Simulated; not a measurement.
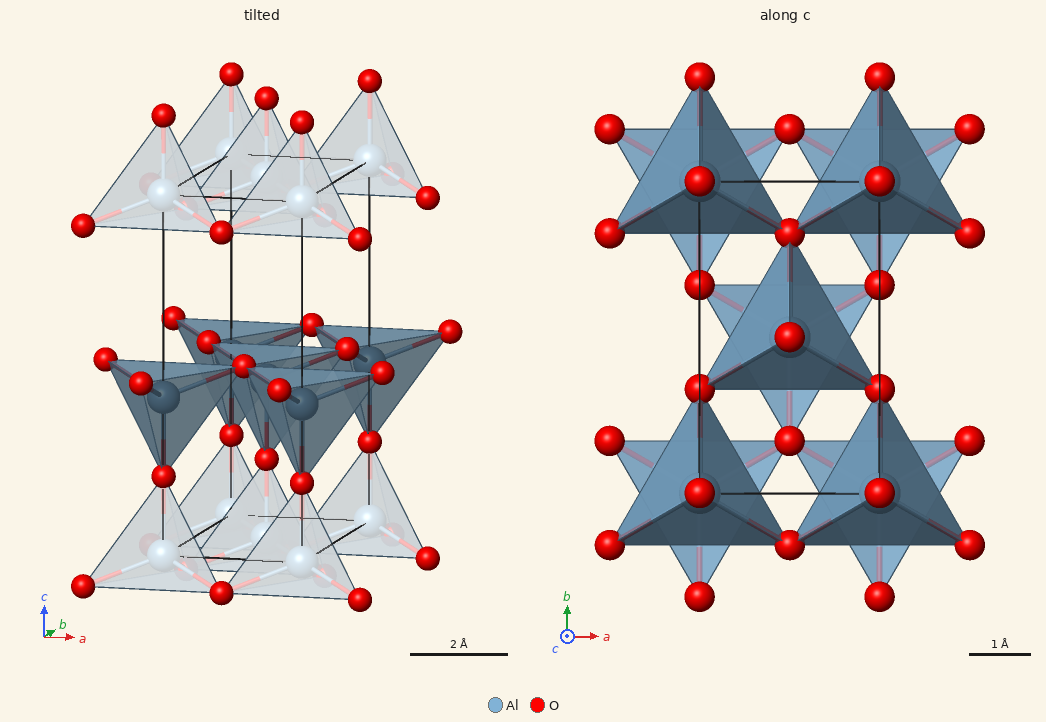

This polyhedral model is shown slightly off an axis and along the c axis. The edges of the unit cell are marked. A few atoms beyond the faces are included.

Al$_{2}$O$_{3}$, a = 2.99 Å, b = 5.17 Å, c = 7.60 Å, α = 90.00°, β = 90.00°, γ = 90.00°.

All computed values are from DFT r2SCAN, scalar-relativistic, plane waves, PAW. Settings: a basis cut at 500 eV, k-point mesh 8×4×4, Gaussian smearing of 0.05 eV, no spin polarisation.

Question: How large a gap does the method give, if there is one?

Answer: An insulator at this level, with a gap of 3.14 eV on the k-mesh (the true edges may lie between mesh points, so the gap can be somewhat smaller).

The model was built from a structure listed in the Materials Project. The cell was then strained or its atoms displaced on purpose. The atoms were relaxed in a fixed cell with the program, DFT r2SCAN, scalar-relativistic, plane waves, PAW.

Timing: the r2SCAN relaxation behind this (10 atoms in its input) took 3.7 min (wall time) on 2 threads of Arm Neoverse V2, with a peak memory of 0.7 GiB. The host was shared, and the program was a development build.
